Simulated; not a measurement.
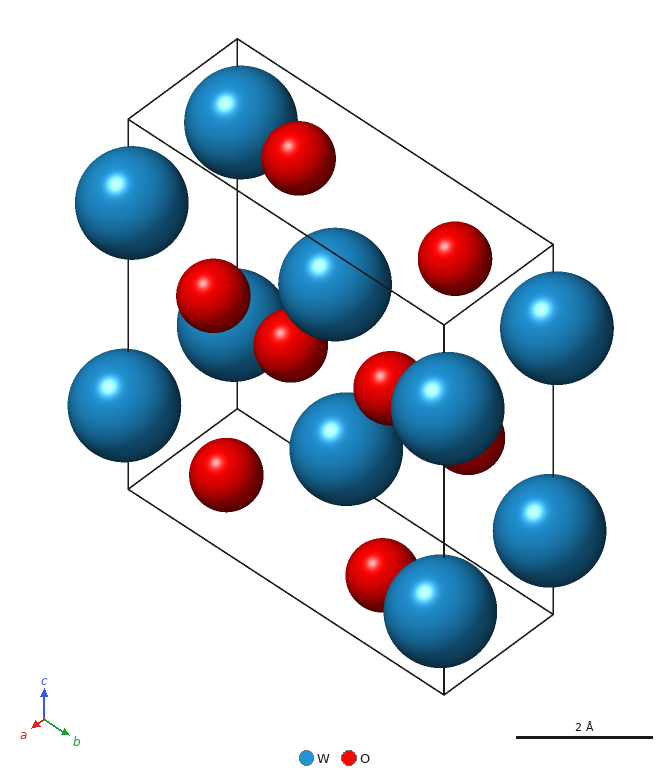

A spheres-only rendering, viewed slightly off an axis. Thin lines show the cell (the run's own, in a reduced setting), with boundary atoms drawn in all their periodic places.

```
CELL_PARAMETERS angstrom
0.00000 -4.94088 0.00000
2.71004 0.00000 4.91371
-5.62504 0.00000 0.00000
ATOMIC_POSITIONS crystal
W 0.00880 0.01470 0.78380
W 0.50880 0.48530 0.71620
W 0.99120 0.98530 0.21620
W 0.49120 0.51470 0.28380
O 0.77880 0.23450 0.12070
O 0.27880 0.26550 0.37930
O 0.22120 0.76550 0.87930
O 0.72120 0.73450 0.62070
O 0.30190 0.29850 0.90840
O 0.80190 0.20150 0.59160
O 0.69810 0.70150 0.09160
O 0.19810 0.79850 0.40840
```

Calculation details: DFT, PAW plane waves, r2SCAN; an energy cutoff of 500 eV, k-points about 0.26 Å⁻¹ apart, Fermi-Dirac smearing of 0.1 eV, no spin polarisation.

Question: What net charge does each kind of atom have (Bader)?

Answer: W +2.38 e; O -1.22 to -1.16 e.

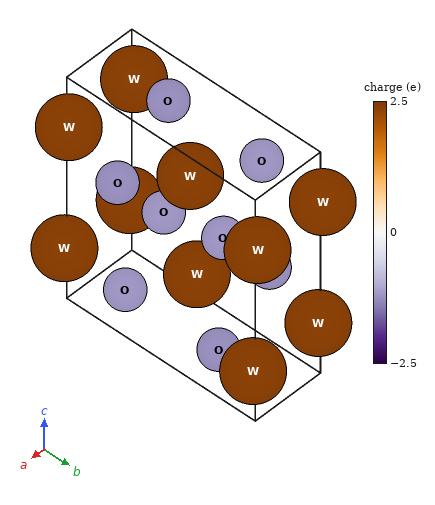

The atoms coloured by those charges.

Note that this is a measured structure from the Crystallography Open Database, scaled to 102.6 % of the listed volume, and that it hasn't been relaxed. It was run through an electronic-structure code as a DFT input.

At this level of theory the cell isn't at rest (stretched, at -8 GPa and force components up to 0.9 eV/Å), so its distances can differ from those at equilibrium, the more so the softer the solid.

The run behind this (12 atoms in its input) took 4.2 min of wall time on one thread (processor not recorded). The program was a development build.
